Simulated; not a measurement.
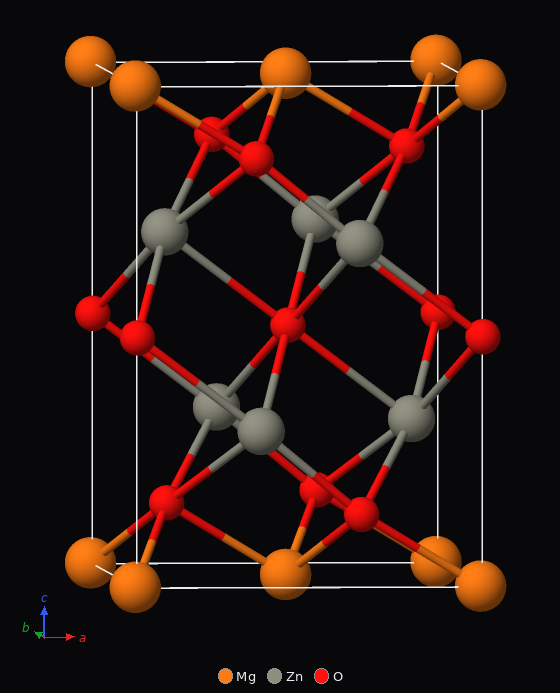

Drawn in the ball-and-stick manner and seen slightly off an axis. The frame is the conventional unit cell; atoms at its boundary are shown with their periodic copies.

Sticks mark Mg–O up to 2.52 Å, O–Zn up to 2.44 Å (cut-off distances).

**Which compound is drawn?**

MgZn$_{2}$O$_{3}$. The cell holds 2 Mg, 4 Zn, 6 O, counting shared atoms by their share.

**What lattice type does the structure have?**

Base-centred monoclinic.

**Determine the space group.**

C2 (No. 5), with Mg on 2a, Zn on 4c, O on 4c and O on 2b.

Origin of the cell: a structure listed in the Materials Project. The cell was then strained or its atoms displaced on purpose. It went into a calculation with the program.

At this level of theory the cell isn't at rest (force components up to 1.7 eV/Å), so its distances can differ from those at equilibrium, the more so the softer the solid.

Run time: the PBE single point behind this (6 atoms in its input) took 57 s on one thread (processor not recorded). The program was a development build.
